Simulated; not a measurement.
The compound is YbGe₂Pd₂ (space group I4/mmm, No. 139), taken as coordinates from a relaxation with the program, DFT, PAW plane waves, pbe+U, spin-orbit.

```
Yb Ge Pd
1.0
     4.32940    0.00000    0.00000
     0.00000    4.32940    0.00000
     0.00000    0.00000   10.25997
Yb Ge Pd
2 4 4
Direct
  0.00000 0.00000 0.00000
  0.50000 0.50000 0.50000
  0.50000 0.50000 0.87691
  0.00000 0.00000 0.62309
  0.00000 0.00000 0.37691
  0.50000 0.50000 0.12309
  0.50000 0.00000 0.75000
  0.00000 0.50000 0.75000
  0.00000 0.50000 0.25000
  0.50000 0.00000 0.25000
```

Bonds are taken as Ge–Ge below 2.8 Å and Ge–Pd below 2.8 Å; Yb is left out of the net, as the electropositive filling of the structure. The graph is simplified in the usual way: terminal and isolated atoms are pruned, two-connected atoms become edges.

Derive the underlying net.

The result is a binodal (4,5)-connected, three-periodic net: Pd is a 4-connected node; Ge is a 5-connected node, in the ratio 1:1. It is the tcs net, known from the Cr-Si framework of the ThCr2Si2 type with its Si-Si bonds. It is a single net, without interpenetration.

| node | links | point symbol | coordination sequence |
| --- | --- | --- | --- |
| Pd | 4 | 4^4.6^2 | 4 12 26 40 64 98 120 160 218 244 |
| Ge | 5 | 4^4.6^6 | 5 12 24 44 65 90 129 164 200 260 |

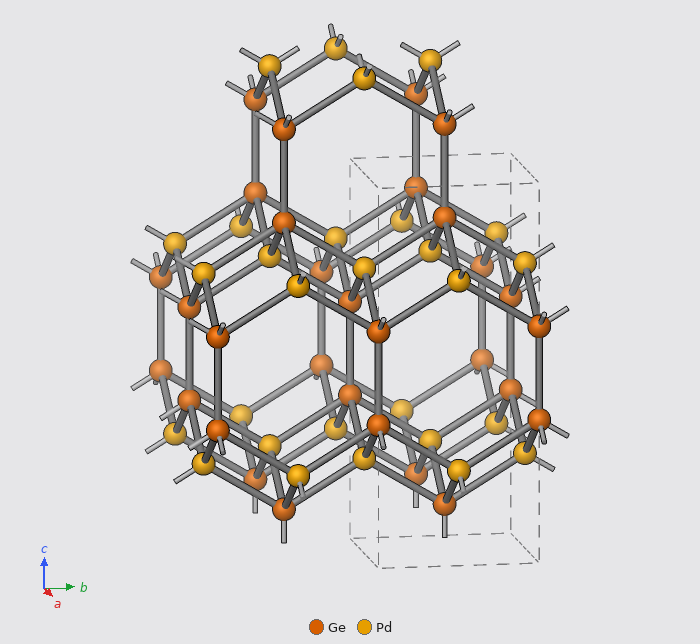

Nodes are coloured by topological kind. Edges to nodes outside the piece are drawn as stubs.

The run behind this (5 atoms in its input) took 10 min of wall time on 2 threads of Arm Neoverse V2, with a peak memory of 1.6 GiB. The command was `dft run input.yaml --threads 2 --pin off --max-ram 3584MiB --backend cpu --events-out ev --progress --plain --runs-dir out`. The host was shared, and the program was a development build.
